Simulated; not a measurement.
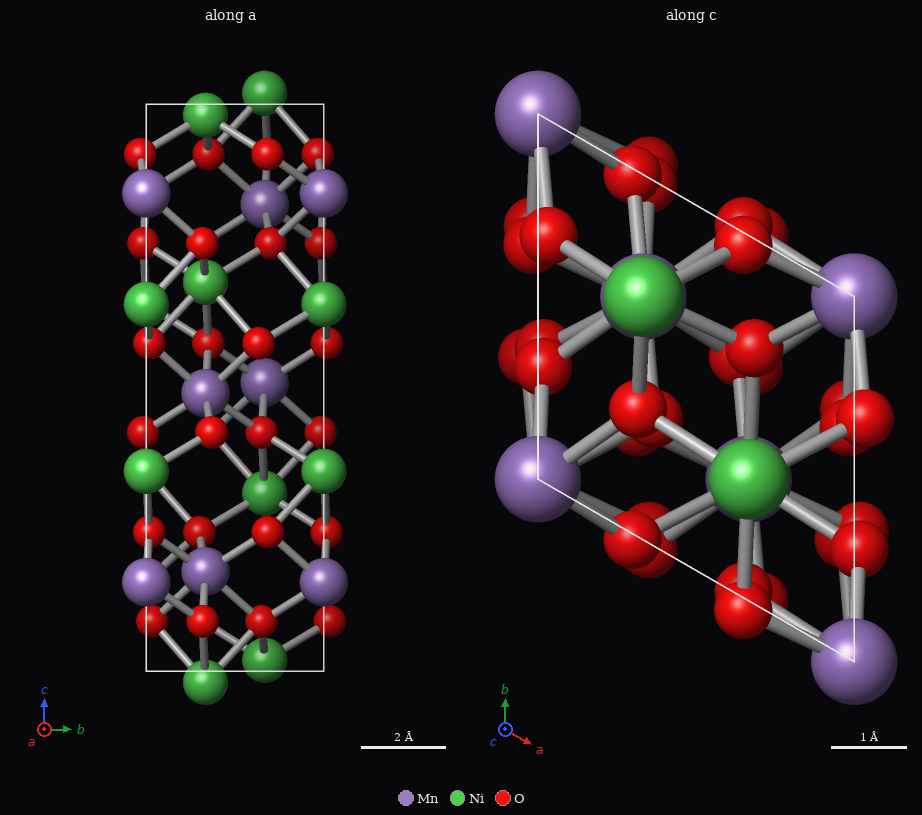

The image is a ball-and-stick drawing of a crystal, viewed along the a axis and along the c axis. Thin lines show the conventional unit cell, with boundary atoms drawn in all their periodic places.

MnNiO3, space group R-3 (No. 148), a = 4.91 Å, b = 4.91 Å, c = 13.58 Å, α = 90.00°, β = 90.00°, γ = 120.00°.

Run with an electronic-structure code, DFT PBE, scalar-relativistic, plane waves, PAW and these settings: 420 eV cutoff, k-points about 0.26 Å⁻¹ apart, Gaussian smearing of 0.01 eV, collinear spins. The state is ferrimagnetic, in a cell of 10 atoms.

**Predict the gap.**

A semiconductor at this level, with a gap of 0.93 eV on the k-mesh (the true edges may lie between mesh points, so the gap can be somewhat smaller).

**State the hydrostatic pressure.**

The computed pressure is 0.4 GPa (compressed: it would expand). The stress isn't hydrostatic: its largest component is 1.7 GPa in size.

The cell started as a structure listed in the Materials Project. Earlier steps of the study may have refined or changed the cell and positions. It went into a calculation with the program.

Time and hardware: the PBE single point behind this (10 atoms in its input) took 26 s of wall time on 2 threads of Arm Neoverse V2, with a peak memory of 0.69 GiB. Launch command: `dft run input.yaml --threads 2 --pin off --max-ram 5120MiB --backend cpu --events-out ev --progress --plain --runs-dir out`. The host was shared, and the program was a development build.
